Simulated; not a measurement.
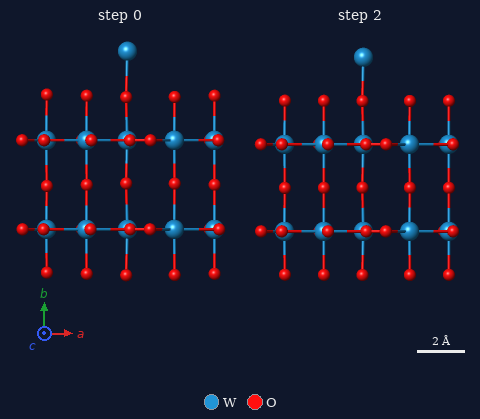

The structure of crystalline W3O8 (set up in Cm) (coarse preliminary run) before (left) and after (right) a relaxation, at one scale.

A ball-and-stick model of the atoms within 5.8 Å of the atom that moves most (axes of the conventional cell (2 times the calculation's cell)), seen along the c axis. Lengths and directions refer to the drawn axes.

Level of theory: DFT r2SCAN, scalar-relativistic, plane waves, PAW.

Input
```yaml
crystal:
  lattice:
    - [6.2595058838, -3.869401, 0.0]
    - [6.2595058838, 3.869401, 0.0]
    - [-2.8837188636, 0.0, 5.5561294352]
  atoms:
    - { symbol: W, position: [0.840371, 0.840371, 0.318911], spin: 0.18 }
    - { symbol: W, position: [0.341299, 0.341299, 0.318036] }
    - { symbol: W, position: [0.657256, 0.657256, 0.68679], spin: 0.2 }
    - { symbol: W, position: [0.157068, 0.157068, 0.684512] }
    - { symbol: W, position: [0.000374, 0.000374, 0.00031], spin: 0.53 }
    - { symbol: W, position: [0.499873, 0.499873, 0.998799], spin: 0.53 }
    - { symbol: O, position: [0.168211, 0.168211, 0.034304] }
    - { symbol: O, position: [0.666127, 0.666127, 0.030846] }
    - { symbol: O, position: [0.330692, 0.330692, 0.963581] }
    - { symbol: O, position: [0.830171, 0.830171, 0.962778] }
    - { symbol: O, position: [0.518689, 0.518689, 0.339287] }
    - { symbol: O, position: [0.018372, 0.018372, 0.339128] }
    - { symbol: O, position: [0.985547, 0.985547, 0.668216] }
    - { symbol: O, position: [0.48182, 0.48182, 0.663029] }
    - { symbol: O, position: [0.752397, 0.752397, 0.495284] }
    - { symbol: O, position: [0.25058, 0.25058, 0.498726] }
    - { symbol: O, position: [0.74971, 0.249471, 0.00075] }
    - { symbol: O, position: [0.249471, 0.74971, 0.00075] }
    - { symbol: O, position: [0.399006, 0.912209, 0.688908] }
    - { symbol: O, position: [0.912209, 0.399006, 0.688908] }
    - { symbol: O, position: [0.587505, 0.103251, 0.309072] }
    - { symbol: O, position: [0.103251, 0.587505, 0.309072] }
basis:
  ecutwfc: 500
kpoints:
  mp_grid: { grid: [4, 4, 4] }
hamiltonian:
  xc: r2scan
scf:
  occupations: { method: gaussian, width: 0.1 }
output:
  forces: true
  stress: true
  eigenvalues: true
  populations: true
magnetization:
  spin_polarized: true
relax:
  adjacent_minimum: "off"
  f_tol: 0.05
  max_steps: 80
  cell: { stress_tol: 0.5 }
```

Command:
```bash
dft run input.yaml --threads 4 --pin off --max-ram 10240MiB --backend cpu --events-out ev --progress --plain --runs-dir out
```

> Describe what moved and what it gained.

The run was cut off at its time limit before it had confirmed the relaxation, so the last structure need not be the relaxed one. Over 2 geometry steps the energy falls by 1.225 eV per cell of the calculation. Largest force component: 1.7 eV/Å at the start, 0.34 eV/Å at the end. The pressure goes from −16.56 to 0.10 GPa. The largest moves relative to the cell, 0.051 Å, are those of O21 and O22. O21 goes along −b. Largest moves by element: O 0.051 Å, W 0.018 Å. The drawn cell changes as follows: a 12.519 → 12.243 Å (−2.2 %), b 7.739 → 7.563 Å (−2.3 %), c 6.260 → 6.121 Å (−2.2 %); the volume changes by −6.6 %. Among the contacts that change: W1–O21 1.998 → 1.901 Å, W3–O19 1.986 → 1.897 Å, W1–O13 2.103 → 2.030 Å, W1–O12 2.173 → 2.104 Å. The space group stays Cm (No. 8). The run took 20 min on 4 threads of Intel(R) Xeon(R) Processor @ 2.50GHz (Skylake/Cascade Lake), with other jobs on the host, peak memory 2.4 GiB.
